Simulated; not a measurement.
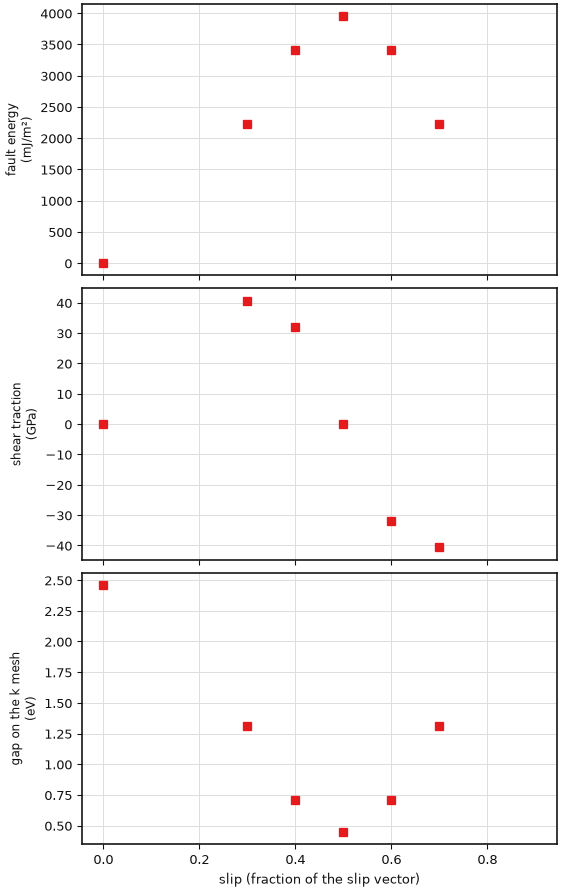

The figure shows the fault energy, shear traction and gap on the k mesh against slip for SiC, space group P6_3mc (No. 186).

Starting cell:
```
CELL_PARAMETERS angstrom
-3.09177 0.00000 0.00000
1.54588 -2.67755 0.00000
0.00000 0.00000 10.14804
ATOMIC_POSITIONS crystal
Si 0.66667 0.33333 0.90603
Si 0.66667 0.33333 0.40603
Si 0.33333 0.66667 0.15603
Si 0.33333 0.66667 0.65603
C 0.66667 0.33333 0.09397
C 0.66667 0.33333 0.59397
C 0.33333 0.66667 0.34397
C 0.33333 0.66667 0.84397
```

How it was computed, with an electronic-structure code: rigid slide of a crystal across a plane by tilting cell vector c, one fault a cell, unrelaxed, by plane-wave density functional theory with PAW datasets, free energies less that of the undisturbed cell; scalar-relativistic. Level: PBE, no spin polarisation.

wave cutoff 420 eV; k mesh 10×10×3; occupations Gaussian; smearing width 0.05 eV; k shift (0, 0, 0) (mesh steps); start relaxed; height of the cut 0 (fraction of cell vector c); slip vector (1, 0) (multiples of cell vectors a and b).

The points at slip 0.6, 0.7, 0.8 and 0.9 follow from computed ones by symmetry.

The points at slip 0.1, 0.2, 0.8 and 0.9 are left out of the plot. What values does the calculation give there?

```
slip (fraction of the slip vector)  fault energy (mJ/m²)  shear traction (GPa)  gap on the k mesh (eV)
                               0.1                 270.1                 17.41                   2.285
                               0.2                1059.7                 32.98                   2.002
                               0.8                1059.7                -32.98                   2.002
                               0.9                 270.1                -17.41                   2.285
```

Note: odd k mesh can miss points on the zone edge.

Timing: 6 of the runs behind this (PBE single point; inputs of 8 atoms) needed 2.1 to 7.6 s of wall time each (median 6.6 s), on 2 threads of Intel Xeon 6975P-C (Granite Rapids). Launch command: `dft run input.yaml --threads 2 --pin off --max-ram 5120MiB --backend cpu --events-out ev --progress --plain --runs-dir out`. The hosts were shared, and the program was a development build.
